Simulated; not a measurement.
**SiNi: density, localisation and related maps**

The calculation's input:

```
crystal:
  lattice:
    - [3.02662, 0.0, 0.0]
    - [0.0, 3.2735, 0.0]
    - [0.0, 0.0, 4.69776]
  atoms:
    - { symbol: Si, position: [0.5, 0.5, 0.8423] }
    - { symbol: Si, position: [0.0, 0.0, 0.1577] }
    - { symbol: Ni, position: [0.5, 0.5, 0.34422], spin: 1.2 }
    - { symbol: Ni, position: [0.0, 0.0, 0.65578], spin: 1.2 }
magnetization:
  spin_polarized: true
  initial_magnetization: 2.4
  spin_locking: { lock_magnetization: hard }
kpoints:
  mp_grid: { grid: [11, 10, 7] }
scf:
  occupations: { method: fermi_dirac, width: 0.08 }
  lower_state_search: "off"
hamiltonian:
  xc: pbe
  pseudopotentials: { kind: paw }
output:
  forces: true
  stress: true
  eigenvalues: true
  write_density: true
  write_potential: true
  elf: true
  volumetric_format: npy
```

Launched as:

```sh
dft run input.yaml --threads 2 --pin off --max-ram 6144MiB --backend cpu --events-out ev --progress --plain --runs-dir out
```

Below, planes, directions and counts refer to the conventional cell (a = 3.03 Å, b = 3.27 Å, c = 4.70 Å, α = 90.00°, β = 90.00°, γ = 90.00°).

Space group Pmmn; not relaxed (largest force 0.8 eV/Å); computed pressure about 11 GPa in this cell; spin-polarised.

Method: DFT, PBE, PAW with the program's default frozen-core files, scalar-relativistic.

Core electrons are frozen (PAW), and the valence fields are smoothed inside the atomic spheres.

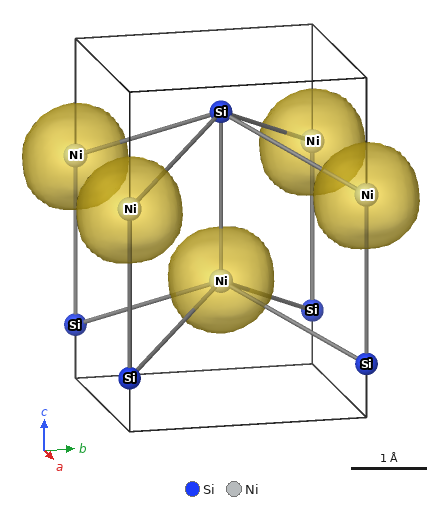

Figure 1. Isosurfaces of the magnetisation density (up minus down) at +0.08 (yellow) and −0.08 e/Å³ (cyan), seen slightly off an axis. Sticks mark near contacts.

> Describe the spin distribution.

The largest spin moments sit on Ni: +0.8 μB (×2) in one cell of 4 atoms, with smaller moments on Si (up to +0.19 μB): parallel moments (a ferromagnetic arrangement) in this solution. The cell of the calculation (4 atoms) carries 2.4 μB of net spin moment. Only one sign reaches the isovalue.

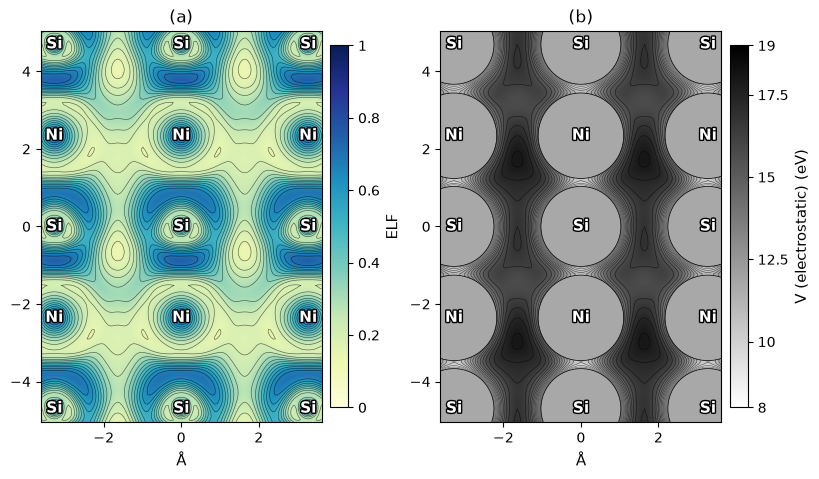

Figure 2. (a) electron localisation function; (b) electrostatic potential (local pseudopotential plus Hartree) felt by an electron on the (100) plane of the conventional cell. Grey discs cover the atomic cores in the potential map.

> What do the fields say about this system?

The plane passes through Si and Ni nuclei.
Si–Ni (2.34 Å): the ELF peaks at about 0.70 in the valence shell of Si, 0.9 Å from its nucleus, and is about 0.45 at the midpoint.
The features right at Ni lie inside the PAW spheres, where the map follows smoothed inner orbitals and isn't to be read closely.
Outside the cores the potential energy rises away from the atoms and is highest about 1.7 Å from the nearest atoms; its zero is arbitrary.

> Does the calculation give a band gap?

It is metallic or semimetallic at this level of theory: no gap opens.

The run behind this (4 atoms in its input) took 10 s of wall time on 2 threads of Intel Xeon Platinum 8488C (Sapphire Rapids), with a peak memory of 0.56 GiB. The host was shared, so the time is rough. The program was a development build.
